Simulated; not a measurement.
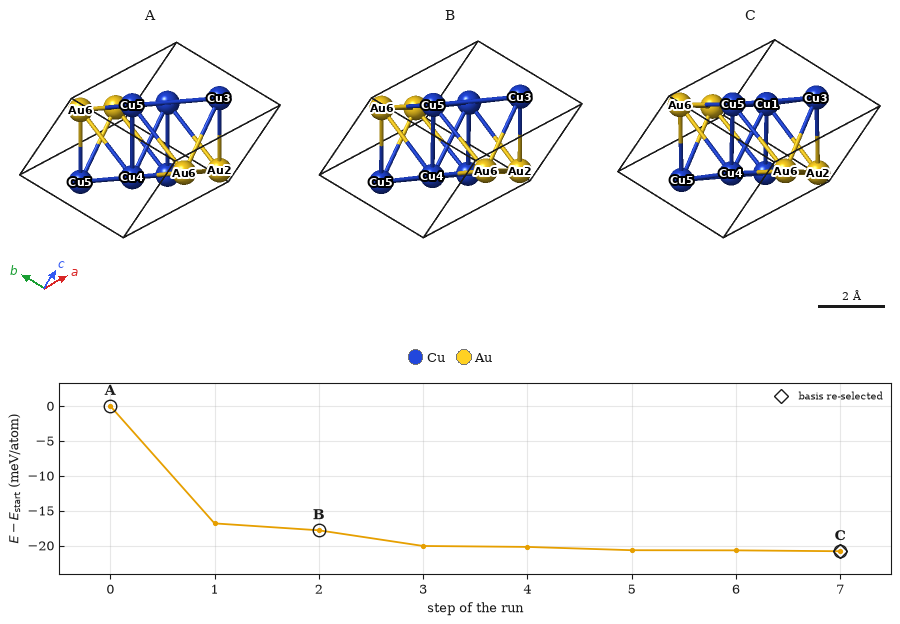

Frames of a relaxation of solid Cu2Au (set up in Cmcm), marked on the history of the run. Style: ball-and-stick. Shown: the cell of the calculation, from a free direction.

Case: 2 of 6 Cu sites taken by Au, cell and atoms relaxed.

Level of theory: DFT PBE, scalar-relativistic, plane waves, PAW.

Input file:
```yaml
crystal:
  lattice:
    - [0.0, 0.0, -4.4233807061]
    - [-4.0274185125, -2.3252311623, 0.0]
    - [0.0, 4.6504623246, 0.0]
  atoms:
    - { symbol: Cu, position: [0.75, 0.6666666667, 0.6666666667] }
    - { symbol: Au, position: [0.75, 1.0, 0.3333333333] }
    - { symbol: Cu, position: [0.75, 0.3333333333, 0.0] }
    - { symbol: Cu, position: [0.25, 0.3333333333, 0.3333333333] }
    - { symbol: Cu, position: [0.25, 0.6666666667, 1.0] }
    - { symbol: Au, position: [0.25, 1.0, 0.6666666667] }
basis:
  ecutwfc: 420
kpoints:
  mp_grid: { grid: [8, 12, 12] }
hamiltonian:
  xc: pbe
scf:
  occupations: { method: gaussian, width: 0.1 }
output:
  forces: true
  stress: true
  eigenvalues: true
relax:
  adjacent_minimum: "off"
  f_tol: 0.015
  max_steps: 60
  cell: { stress_tol: 0.15 }
```

Launched with:
```bash
dft run input.yaml --threads 1 --pin off --max-ram 2560MiB --backend cpu --events-out ev --progress --plain --runs-dir out
```

Q: Describe the path.

A: After 6 accepted moves (7 points after the start) the energy has fallen by 20.8 meV per atom. Largest force component: 0.93 eV/Å at the start, 0.0015 eV/Å at the end. The pressure goes from 3.72 to 0.00 GPa. The SCF was repeated once at an unchanged geometry on a basis and grid sized afresh for the cell, which shifted the energy by 0.1 meV per atom at most. The largest moves relative to the cell, 0.14 Å, are those of Au2 and Au6. Au2 goes along −c. By element the largest moves are Au 0.14 Å, Cu 0.10 Å. The volume changes by +1.9 %, with a 4.423 → 4.449 Å (+0.6 %), b 4.650 → 4.731 Å (+1.7 %), c 4.650 → 4.584 Å (−1.4 %), α 120.0° → 119.0°. Among the contacts that change: Cu1–Cu3 2.685 → 2.892 Å, Au2–Au6 2.701 → 2.868 Å, Cu1–Cu5 2.701 → 2.790 Å, Cu1–Cu4 2.701 → 2.622 Å. The space group stays Cmcm (No. 63). Energy changes below include the shifts from bases selected anew. From step 0 to 2: Au atoms move most (0.08 Å), volume +2.4 %, energy −17.8 meV per atom. From step 2 to 7: Cu atoms move most (0.08 Å), volume −0.5 %, energy −3.0 meV per atom.

```csv
step,"E − E(0), meV/atom","largest force component, eV/Å","pressure, GPa","volume, Å³/atom",note
0,0.00,0.9331,3.72,13.808,
1,-16.82,0.1192,-0.72,14.183,
2,-17.81,0.0960,-0.33,14.136,
3,-20.05,0.0137,0.46,14.038,
4,-20.19,0.0710,-0.55,14.131,
5,-20.66,0.0096,-0.05,14.075,
6,-20.68,0.0014,0.01,14.069,
7,-20.80,0.0015,0.00,14.069,"same geometry, new basis"
```

Time and hardware: the PBE cell relaxation behind this (6 atoms in its input) took 8.5 min of wall time on one thread of Intel Xeon Platinum 8488C (Sapphire Rapids), with a peak memory of 1.1 GiB. The host was shared, and the program was a development build.
